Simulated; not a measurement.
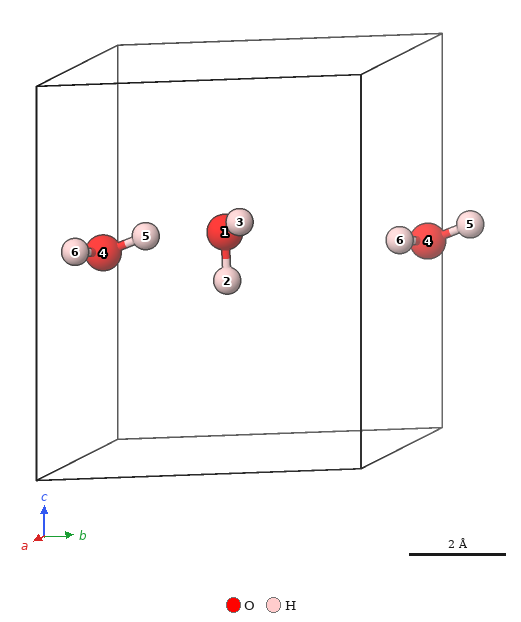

Figure 1. The structure (ball-and-stick view of the cell of the calculation, with the vacuum cut short, seen slightly off an axis; atoms are numbered from 1 in the order of the input). Near neighbours in the crystal (not all of them lie inside the picture): O has 2 H at 0.97 to 1.02 Å; H has 1 O at 0.97 to 1.02 Å.

# Single-point calculation, with input and output: H2O

H2O (molecule in a box, 6 atoms in the cell), computed with DFT PBE+D3(BJ), scalar-relativistic, plane waves, PAW, no spin polarisation.

The structure derives from a Materials Project entry. It belongs to a series of runs on one base structure; here: the molecular layer at its places in the relaxed adsorbed structure. Figures and captions count atoms from 1; the log counts them from 0 in places.

## Input file
```yaml
crystal:
  lattice:
    - [7.0902748143, 0.0, 0.0]
    - [-3.5451374072, 6.140358109, 0.0]
    - [0.0, 0.0, 24.5128332867]
  atoms:
    - { symbol: O, position: [0.1900161624, 0.3778568318, 0.6982638421] }
    - { symbol: H, position: [0.1999605006, 0.3873406051, 0.6567251031] }
    - { symbol: H, position: [0.3387942404, 0.4602219843, 0.7114268111] }
    - { symbol: O, position: [0.9904162493, 0.9530575124, 0.6776632493] }
    - { symbol: H, position: [1.0722762098, 1.1042083803, 0.6934159519] }
    - { symbol: H, position: [1.0832875924, 0.8895655719, 0.6824166394] }
basis:
  ecutwfc: 420
kpoints:
  mp_grid: { grid: [3, 3, 1] }
hamiltonian:
  xc: pbe
  dispersion: d3bj
scf:
  occupations: { method: gaussian, width: 0.1 }
output:
  forces: true
  eigenvalues: true
  write_density: true
  volumetric_format: npy
efield:
  axis: 3
  dipole_correction: true
  ramp_width: 0.04
```

Launched with:
```bash
dft run input.yaml --threads 4 --pin off --max-ram 10240MiB --backend cpu --events-out ev --progress --plain --runs-dir out
```

## Output
```
Engine: dft, x86_64-unknown-linux-gnu
Pseudopotentials: kind: paw
Pseudopotential: O, paw, valence charge 6, recommended cutoff 420 eV (normal), O.paw
Pseudopotential: H, paw, valence charge 1, recommended cutoff 420 eV (normal), H.paw
Functional definition: PBE
  parameter kappa = 0.804
  parameter beta = 0.06672455060314922
  exchange = pbe_x(kappa = kappa, mu = beta*pi^2/3)
  correlation = pbe_c(beta = beta)
Crystal: 6 atoms, lattice volume = 1067.211 Å³
Basis set: ecut = 420 eV, 20859 PW (Γ), exchange–correlation on 96×96×360 points (8 copies of the dense FFT grid, shifted against one another)
Bands: 14, of which v1, the nominal top of the filled ones, is band 8 counted from 1 (7 counted from 0)
Symmetry: 1 space group operations
Space group: P1 (ITA 1), of the structure as read, at distance tolerance 1.0e-4 Å
k-points: 5 of 9 (time reversal used)
Non-local potential: O, projectors of the file, l = 0: 2, l = 1: 2, l = 2: 1
Non-local potential: H, projectors of the file, l = 0: 2, l = 1: 1
PAW form: soft (Blöchl's): semilocal exchange-correlation on the pseudo side does not see the compensation charge
PAW one-centre angular grid: O, 110 points (default); XC on 64 Gauss nodes
PAW one-centre angular grid: H, 110 points (default); XC on 64 Gauss nodes
Initial density: superposition of atomic densities (neutral atoms: chi_scale 0, normalization atom), corrected by the library's trained network
Initial wavefunctions: pseudopotential atomic-orbital guess
Functional: x = pbe(κ = 0.804, μ = 0.2195149727645171), c = pbe(β = 0.06672455060314922)
SCF iter   1: F=—  HF=-1198.654254 eV  |F-HF|=—  |Δ(HF+E_count)|=         —  Δρ=1.38e-3  dr2=3.94e-2  ethr=1.77e-3  p=-0.051 e·Å  D=-8.59e-3 V/Å  ΔV_dip=0.21 eV  dr2_dipole=1.82e-4  V_vac-E_F(+/−)=4.48/4.27 eV  ⟨swp⟩=8.6  Hψ=554  notcnv=0
efield: sawtooth ramp at fractional position 0.1641 (placed from the atoms, in the widest stretch of the axis that holds none; the zero of the levels goes with the place), width 0.0400; the density the first Hamiltonian is built on has a dipole p = -0.051 e·Å; the dipole correction subtracts the counter field D = -8.59e-3 V/Å, which shifts the + side's vacuum level by +0.21 eV against the − side's; the planar-averaged density in the ramp window peaks in size at 5.2e-7 e/Å³
preconditioner: auto → Resta (q_TF=auto, 1.355 Å⁻¹)  ε∞=1.2  [insulator: Δε(μ)=5.040 eV  Ē_g=10.139 eV  σ=0.100 eV  W_gap=1.00  n_scr=52 (ndim 8)  ℏωp=3.9 eV  f_vac=0.883  D(μ)=0.00/eV (n_scr^D=0)  ε∞_Penn≈1.2  vacuum switching on, ρ_ref=7.5e-3 e/Å³]
SCF iter   2: F=—  HF=-1198.641965 eV  |F-HF|=—  |Δ(HF+E_count)|=   1.23e-2  Δρ=1.04e-3  dr2=8.41e-3  ethr=2.46e-4  p=-0.029 e·Å  D=-4.87e-3 V/Å  ΔV_dip=0.12 eV  dr2_dipole=1.47e-6  V_vac-E_F(+/−)=4.24/4.12 eV  ⟨swp⟩=2.0  Hψ=156  notcnv=0  defer=3
SCF iter   3: F=—  HF=-1198.640594 eV  |F-HF|=—  |Δ(HF+E_count)|=   1.37e-3  Δρ=2.44e-4  dr2=1.17e-3  ethr=5.26e-5  p=-0.027 e·Å  D=-4.59e-3 V/Å  ΔV_dip=0.11 eV  dr2_dipole=2.59e-6  V_vac-E_F(+/−)=4.27/4.15 eV  ⟨swp⟩=2.0  Hψ=96  notcnv=0  defer=3
SCF iter   4: F=—  HF=-1198.640621 eV  |F-HF|=—  |Δ(HF+E_count)|=   2.69e-5  Δρ=1.00e-4  dr2=2.23e-4  ethr=7.33e-6  p=-0.025 e·Å  D=-4.32e-3 V/Å  ΔV_dip=0.11 eV  dr2_dipole=8.95e-7  V_vac-E_F(+/−)=4.24/4.13 eV  ⟨swp⟩=3.0  Hψ=90  notcnv=0  defer=3
SCF iter   5: F=—  HF=-1198.640719 eV  |F-HF|=—  |Δ(HF+E_count)|=   9.81e-5  Δρ=4.66e-5  dr2=2.22e-5  ethr=1.39e-6  p=-0.024 e·Å  D=-4.03e-3 V/Å  ΔV_dip=0.10 eV  dr2_dipole=1.33e-7  V_vac-E_F(+/−)=4.22/4.12 eV  ⟨swp⟩=2.0  Hψ=99  notcnv=0  defer=3
SCF iter   6: F=—  HF=-1198.640810 eV  |F-HF|=—  |Δ(HF+E_count)|=   9.07e-5  Δρ=1.10e-5  dr2=5.97e-7  ethr=1.39e-7  p=-0.023 e·Å  D=-3.93e-3 V/Å  ΔV_dip=0.10 eV  dr2_dipole=2.86e-9  V_vac-E_F(+/−)=4.22/4.12 eV  ⟨swp⟩=2.4  Hψ=112  notcnv=0  defer=9
SCF iter   7: F=-1198.640812 eV  HF=-1198.640812 eV  |F-HF|=6.60e-8  |Δ(HF+E_count)|=   2.50e-6  Δρ=1.95e-6  dr2=2.25e-8  ethr=6.25e-10  p=-0.023 e·Å  D=-3.90e-3 V/Å  ΔV_dip=0.10 eV  dr2_dipole=5.40e-11  V_vac-E_F(+/−)=4.22/4.12 eV  ⟨swp⟩=15.6  Hψ=514  notcnv=0
SCF 1 converged in 7 iterations: F = -1198.640812 eV  dr2 = 2.25e-8
  greatest PAW one-centre occupation: 0.867 electrons in one spin orbital (limit 2), on the O atom at site 0 (counted from 0), in its partial waves of l = 0
```

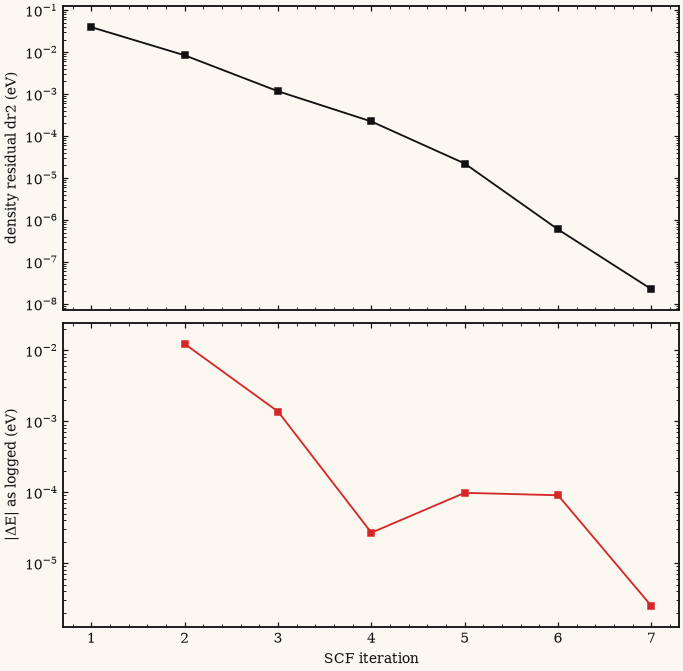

Figure 2. Convergence of the self-consistent field: density residual dr2 and size of the energy change against the SCF iteration. The residual falls at every step.

```
SCF converged after 7 iterations
Free energy (F): -1198.640812 eV
Harris-Foulkes:  -1198.640812 eV  (|F-HF|=6.60e-8)
Internal energy: -1198.640812 eV  (E = F + TS)
E sigma→0 (E₀):  -1198.640812 eV
Fermi energy:    -3.933221 eV
Dipole field:    D = -0.003901 V/Å  (p = -0.023005 e·Å, saw-weighted, corrected)
Work function:   Φ+ = 4.2150 eV   Φ− = 4.1194 eV
Levels:          The Fermi level and band energies are counted from a zero that moves with the ramp; work functions are not
--- Per-component energies (eV) ---
  E_band       = -215.484829
  E_kinetic    = 402.954544
  E_local      = -3517.232183  (includes V_loc(G=0)·N_el)
  E_nonlocal   = 102.855612
  E_hartree    = 1551.070373
  E_xc         = -181.037042
  E_vxc        = -231.262105  (∫ρ·V_xc dr)
  E_paw        = -319.018626  (= ΣΔE_a)
  E_vpaw       = -74.948693  (= ΣTr[D̂ρ^β])
  E_aug_tail   = 0.000129  (compensation charges beyond the density's cutoff)
  E_efield     = 0.000045  (sawtooth field / dipole correction)
  E_vefield    = 0.005285  (∫n·V_field dr)
  E_ewald      = 761.813521
  E_disp       = -0.047185  (pairwise vdW)
  E_smearing   = -0.000000  (= −TS)
  E_closure    = -0.000000  (closes the sum)
  Σ components = -1198.640812   (vs F -1198.640812, Δ=0.00e0)
--- Forces (eV/Å), atoms counted from 1 ---
  atom   1  O     -0.13215558     0.28416802    -1.89974129
  atom   2  H      0.05407124     0.07927607     2.03229730
  atom   3  H      0.08005210     0.08400244    -0.14651535
  atom   4  O      0.08050681     0.28657186     0.20060955
  atom   5  H      0.10244263    -0.91677675    -0.23043622
  atom   6  H     -0.18499013     0.18277422     0.04376323
  max |Σ_I F_I| component: 7.29e-5 eV/Å
--- Band table (eV; the first three rows and the last of 5) ---
  k-point 0: bands = ["-25.6990", "-24.0177", "-13.5764", "-12.1474", "-9.8669", "-8.6248", "-7.4954", "-6.3031", "-1.5662", "0.0169", "0.2658", "0.7479", "0.8414", "1.1888"]
  k-point 1: bands = ["-25.6988", "-24.0181", "-13.5767", "-12.1412", "-9.8632", "-8.6429", "-7.4985", "-6.3063", "-1.1498", "0.2231", "0.4405", "0.7114", "1.1249", "1.2797"]
  k-point 2: bands = ["-25.6989", "-24.0178", "-13.5758", "-12.1476", "-9.8646", "-8.6294", "-7.5011", "-6.3046", "-1.1946", "0.3231", "0.5792", "0.7261", "1.0823", "1.2458"]
  k-point 4: bands = ["-25.6989", "-24.0179", "-13.5774", "-12.1413", "-9.8663", "-8.6418", "-7.4934", "-6.3047", "-1.1632", "0.2161", "0.4654", "0.7111", "1.1409", "1.2750"]
```

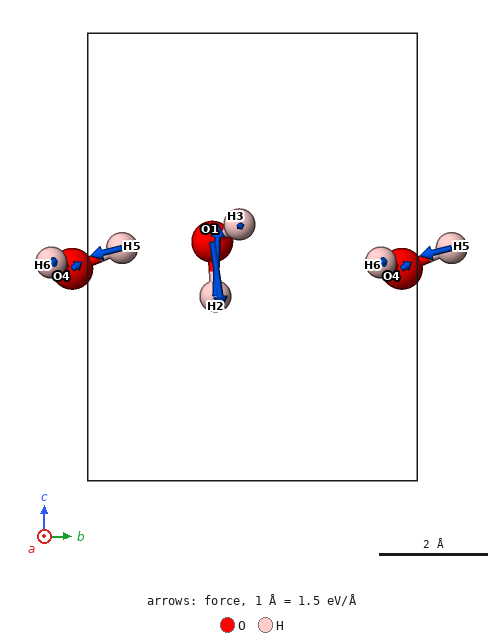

Figure 3. Forces on the atoms as blue arrows (ball-and-stick view of the cell of the calculation, with the vacuum cut short, along the a axis; atoms are numbered from 1 in the order of the input). The largest act on H2 (2.03 eV/Å); O1 (1.93 eV/Å); H5 (0.95 eV/Å). The geometry is not a stationary point of this energy.

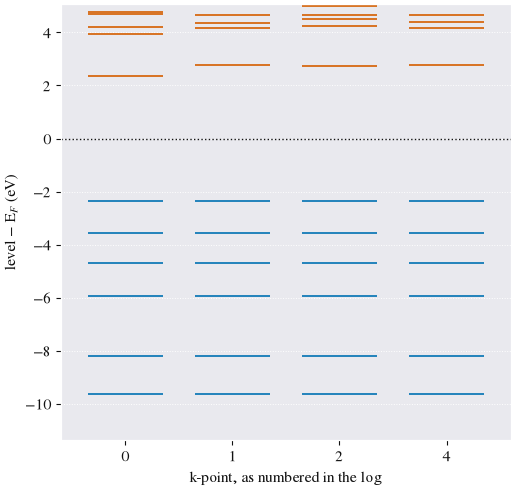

Figure 4. Kohn–Sham levels near the Fermi level (dotted) at the few k-points that the log prints; levels within 0.02 eV of each other stand side by side. Among these points the highest filled and lowest empty levels are 4.74 eV apart, which is the gap on the mesh.

## Results in brief

| quantity | value |
| --- | --- |
| outcome | converged |
| electrons treated | 16 |
| free energy | −1198.6408 eV |
| Fermi energy | −3.933 eV |
| gap on the k-point mesh | 4.74 eV |
| largest force (length of the vector) | 2.035 eV/Å |
| hardware | 4 threads of Intel Xeon (Granite Rapids), 12 GiB of memory available, shared host |
| wall time | 3.1 s (CPU time 11 s) |
| peak memory | 1.1 GiB |
